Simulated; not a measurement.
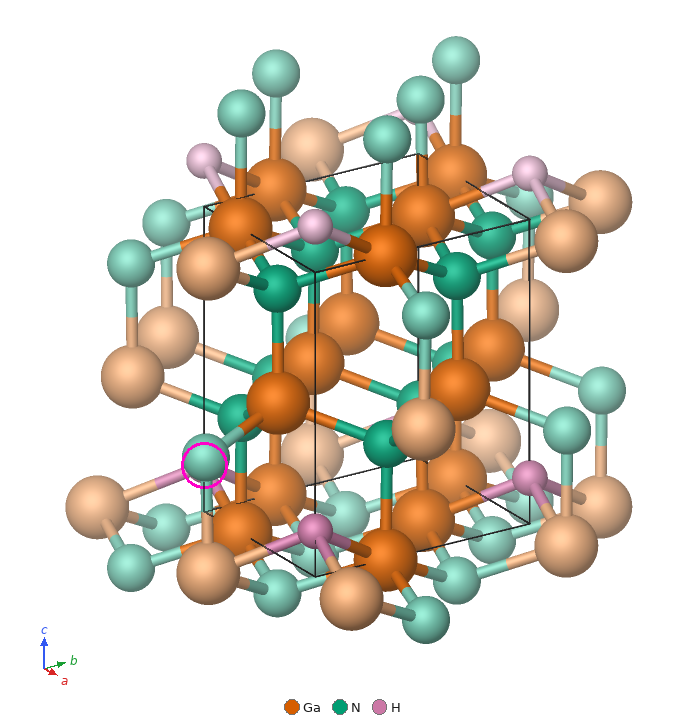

A ball-and-stick rendering, viewed slightly off an axis. Atoms at the boundary of the conventional unit cell (the box) are drawn once for each face, edge or corner they touch. Every bond is drawn to its end, so some atoms lie outside the box, in fainter colours.

Edges and angles: a = 5.574 Å, b = 5.574 Å, c = 5.243 Å, α = 90.00°, β = 90.00°, γ = 120.00°.

The composition is Ga$_{6}$HN$_{6}$.

Space group?

Answer. P31m (No. 157), with Ga on 3c, Ga on 3c, N on 3c, N on 3c and H on 1a.

What is the coordination of N?

Answer. Four Ga in a tetrahedral arrangement at about 2.0 Å.

Describe the bonded network.

Answer. The bonds build a three-dimensional framework.

Its origin is a structure listed in the Materials Project, repeated into a supercell with a point defect put in. Later steps of the study changed the cell or its atoms. A calculation with the program used it as input.

Time and hardware: the PBE path search behind this (13 atoms in its input) took 3.6 min on 4 threads of Intel Xeon 6975P-C (Granite Rapids), with a peak memory of 1.4 GiB. The host was shared, so the time is rough. The program was a development build.
